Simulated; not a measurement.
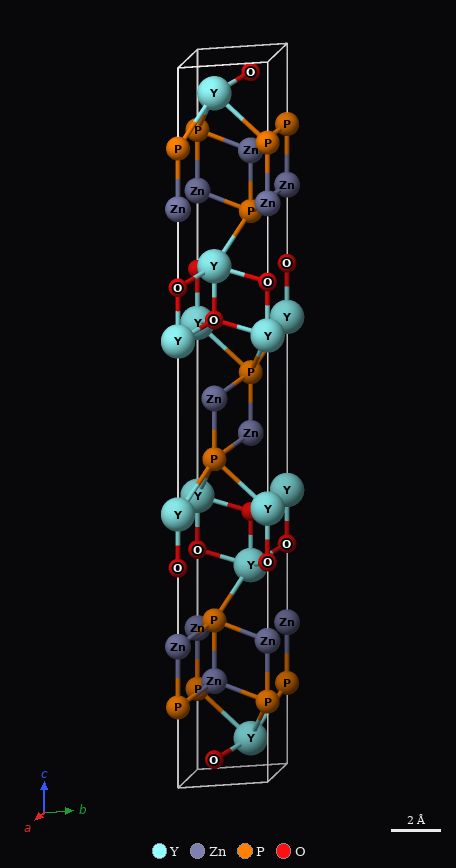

Ball-and-stick model, viewed slightly off an axis. The parallelepiped is the conventional unit cell.

Cell: a = 3.908 Å, b = 3.908 Å, c = 30.491 Å, α = 90.00°, β = 90.00°, γ = 120.00°.

The composition is YZnPO.

State the lattice type.

Rhombohedral (trigonal R) lattice; the crystal system is trigonal.

What is the coordination of O?

Each O has four Y in a distorted tetrahedral arrangement at about 2.3 Å.

Which atoms are bonded to Zn?

Each Zn has four P in a distorted tetrahedral arrangement at about 2.4 to 2.6 Å.

What is the topology of the bonding, in broad terms?

The bonds build a three-dimensional framework.

Starting structure: a structure listed in the Materials Project. Earlier steps of the study may have refined or changed the cell and positions. It was run through an electronic-structure code as a DFT input.

At this level of theory the cell isn't at rest (stretched, at -5 GPa), so its distances can differ from those at equilibrium, the more so the softer the solid.

The PBEsol single point behind this (8 atoms in its input) took 6.9 s of wall time on 4 threads (processor not recorded). Launch command: `dft run input.yaml --threads 4 --pin off --max-ram 5120MiB --backend cpu --events-out ev --progress --plain --runs-dir out`. The program was a development build.
